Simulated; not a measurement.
# Energy of CuF2 along an even scaling of the cell

System: CuF2 (3 atoms in the cell).
Method: Kohn-Sham DFT of a periodic cell, LDA, all-electron LAPW, scalar-relativistic, no spin polarisation.

The 7 runs differ only in the geometry, by an even scaling of the cell at fixed fractional positions. The structure derives from a Materials Project entry.

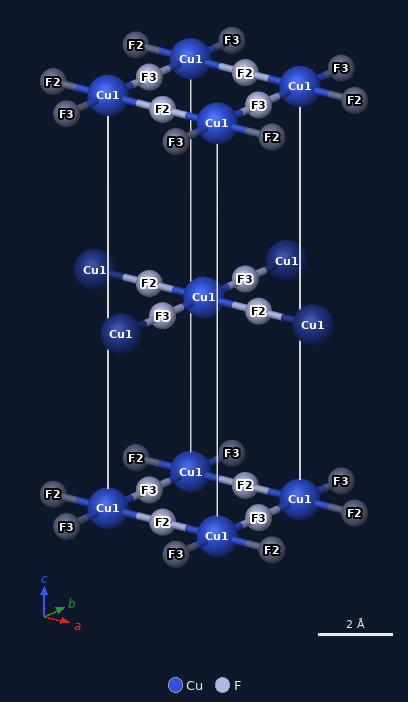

Figure 1. The structure of run 4 (ball-and-stick view of the cell 2 times as large as that of the calculation, set on its symmetry axes, seen at an oblique angle; neighbours outside the cell are drawn fainter; atoms are numbered from 1 in the order of the input). An atom can appear more than once, as a periodic image.

### Input of run 4
```yaml
crystal:
  lattice:
    - [-1.866399, 1.866399, 5.966931]
    - [1.866399, -1.866399, 5.966931]
    - [1.866399, 1.866399, -5.966931]
  atoms:
    - { symbol: Cu, position: [0.0, 0.0, 0.0] }
    - { symbol: F, position: [0.0, 0.5, 0.5] }
    - { symbol: F, position: [0.5, 0.0, 0.5] }
kpoints:
  mp_grid: { grid: [10, 10, 10] }
scf:
  occupations: { method: fermi_dirac, width: 0.05 }
hamiltonian:
  xc: lda
  pseudopotentials: { kind: all_electron, lapw: { basis_error: 0.002 } }
output:
  forces: true
  stress: true
  eigenvalues: true
```

Command:
```bash
dft run input.yaml --threads 2 --pin off --max-ram 8192MiB --backend cpu --events-out ev --progress --plain --runs-dir out
```

Lattice vectors (Å) and fractional positions of run 4:
```
  -1.866399    1.866399    5.966931
   1.866399   -1.866399    5.966931
   1.866399    1.866399   -5.966931
Cu  0.000000  0.000000  0.000000
F   0.000000  0.500000  0.500000
F   0.500000  0.000000  0.500000
```

Run 5 differs from it as follows:
```diff
-    - [-1.866399, 1.866399, 5.966931]
-    - [1.866399, -1.866399, 5.966931]
-    - [1.866399, 1.866399, -5.966931]
+    - [-1.8787596185, 1.8787596185, 6.006448251]
+    - [1.8787596185, -1.8787596185, 6.006448251]
+    - [1.8787596185, 1.8787596185, -6.006448251]
```

### Results, with one run withheld

| run | volume per atom (Å³) | free energy per atom, from the lowest run given (meV) | pressure (GPa) |
| --- | --- | --- | --- |
| 1 | 26.051 | 0.00 | −0.58 |
| 2 | 26.605 | 3.82 | −1.60 |
| 3 | 27.160 | 10.96 | −2.50 |
| 4 | 27.714 | 21.03 | −3.30 |
| 5 | 28.268 | ? | ? |
| 6 | 28.823 | 48.62 | −4.62 |
| 7 | 29.377 | 65.57 | −5.16 |

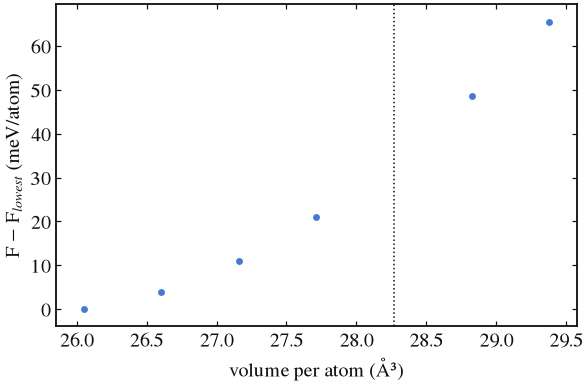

Figure 2. Free energy per atom of the runs given; the dotted line marks run 5.

Fit the runs given and predict run 5.

A cubic polynomial in V^(−2/3) (the Birch–Murnaghan form), fitted to the 6 runs given, misses them by at most 0.01 meV per atom. With x = V^(−2/3) − 0.10955 Å⁻², it reads F = 18.326 − 7339.4 x + 7.0175e+05 x² + 2.3791e+06 x³ (meV per atom). At run 5 it gives 33.67 meV per atom, and the run itself gives 33.68. The slope of the fit gives a pressure −dF/dV of −4.00 GPa there, and the run prints −4.00 GPa. The fit has no minimum inside this range.

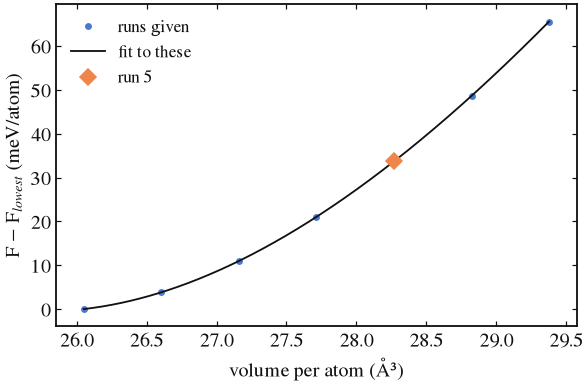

Figure 3. The fit and the withheld run.

### Output, shortened to warnings, some set-up lines, iterations and results (run 5)
```
Basis set: ecut = 452.54039657698155 eV, 1897 PW (Γ), FFT grids on a1+a3, a2+a3, a3, exchange–correlation at level 2
Symmetry: 16 space group operations
k-points: 102 of 1000
Initial density: superposition of atomic densities (chi_scale 0.1, normalization cell, long waves kept (reshape's long-wave potential 0.10 eV rms))
[...]
SCF iter   1: F=—  HF=-50374.937339 eV  |F-HF|=—  |Δ(HF+E_count)|=         —  Δρ=7.19e-2  dr2=5.37e0  ethr=1.45e-2  ⟨swp⟩=2.0  Hψ=15812  notcnv=0
SCF iter   2: F=—  HF=-50372.035348 eV  |F-HF|=—  |Δ(HF+E_count)|=    2.90e0  Δρ=2.14e-2  dr2=2.51e-1  ethr=6.81e-4  ⟨swp⟩=2.2  Hψ=12445  notcnv=0
SCF iter   3: F=—  HF=-50371.740391 eV  |F-HF|=—  |Δ(HF+E_count)|=   2.95e-1  Δρ=1.63e-2  dr2=2.15e-1  ethr=6.79e-4  ⟨swp⟩=3.0  Hψ=8269  notcnv=0  defer=1
SCF iter   4: F=—  HF=-50371.548973 eV  |F-HF|=—  |Δ(HF+E_count)|=         —  Δρ=3.08e-3  dr2=8.67e-3  ethr=5.82e-4  ⟨swp⟩=3.0  Hψ=7971  notcnv=0
SCF iter   5: F=—  HF=-50371.538941 eV  |F-HF|=—  |Δ(HF+E_count)|=   1.00e-2  Δρ=8.05e-4  dr2=2.36e-4  ethr=2.34e-5  ⟨swp⟩=3.0  Hψ=7924  notcnv=0
SCF iter   6: F=—  HF=-50371.538568 eV  |F-HF|=—  |Δ(HF+E_count)|=   3.73e-4  Δρ=3.00e-4  dr2=5.60e-5  ethr=6.38e-7  ⟨swp⟩=3.0  Hψ=7393  notcnv=0
SCF iter   7: F=—  HF=-50371.538562 eV  |F-HF|=—  |Δ(HF+E_count)|=   6.39e-6  Δρ=7.10e-5  dr2=2.94e-6  ethr=1.51e-7  ⟨swp⟩=2.0  Hψ=6706  notcnv=0
SCF iter   8: F=-50371.538562 eV  HF=-50371.538562 eV  |F-HF|=3.10e-8  |Δ(HF+E_count)|=   1.81e-7  Δρ=8.56e-6  dr2=4.44e-8  ethr=7.95e-9  ⟨swp⟩=2.4  Hψ=6760  notcnv=0
SCF 1 converged in 8 iterations: F = -50371.538562 eV  dr2 = 4.44e-8
SCF converged after 8 iterations
Free energy (F): -50371.538562 eV
Harris-Foulkes:  -50371.538562 eV  (|F-HF|=3.10e-8)
Internal energy: -50371.529282 eV  (E = F + TS)
E sigma→0 (E₀):  -50371.533922 eV
Entropy (-TS):   -0.009280 eV (-3.093 meV/atom)
Fermi energy:    -2.035439 eV
--- Per-component energies (eV) ---
  E_band       = -3448.560231
  E_kinetic    = 51105.769262
  E_xc         = -2301.650824
  E_electrostatic = -99175.647720  (all electrons and nuclei)
  E_smearing   = -0.009280  (= −TS)
  E_closure    = 0.000000  (closes the sum)
  E_atoms      = -50358.306595  (free atoms, spherical and without spin; not in F)
  Σ components = -50371.538562   (vs F -50371.538562, Δ=0.00e0)
  Basis errors (estimates in eV, not in F): energy 1.0e-3 per atom: plane waves 9.8e-4 (6.2e-4 summed), levels above the bands 2.5e-93, relativity 9.7e-9, radial functions 6.9e-5, core shells 2.9e-8; eigenvalues (radial functions only) 8.1e-6; not estimated: angular momenta, meshes, grids; target …
--- Forces (eV/Å), atoms counted from 1 ---
  atom   1  Cu     0.00000000     0.00000000    -0.00000000
  atom   2  F      0.00000000     0.00000000    -0.00000000
  atom   3  F     -0.00000000     0.00000000    -0.00000000
  max |Σ_I F_I| component: 1.77e-29 eV/Å
--- Stress (GPa, compression-positive) ---
       -5.987409       0.000000      -0.000000
        0.000000      -5.987409      -0.000000
       -0.000000      -0.000000      -0.023189
  P = ⅓ Tr σ = -3.9993 GPa (-39.993 kbar)
```

Notes: The run has no spin polarisation, so a magnetic state may lie lower.

Cost: 7 timed runs behind this (LDA single point; inputs of 3 atoms) took 39 s of wall time each, on 2 threads of Arm Neoverse V2. The hosts were shared, so the times are rough. The program was a development build.
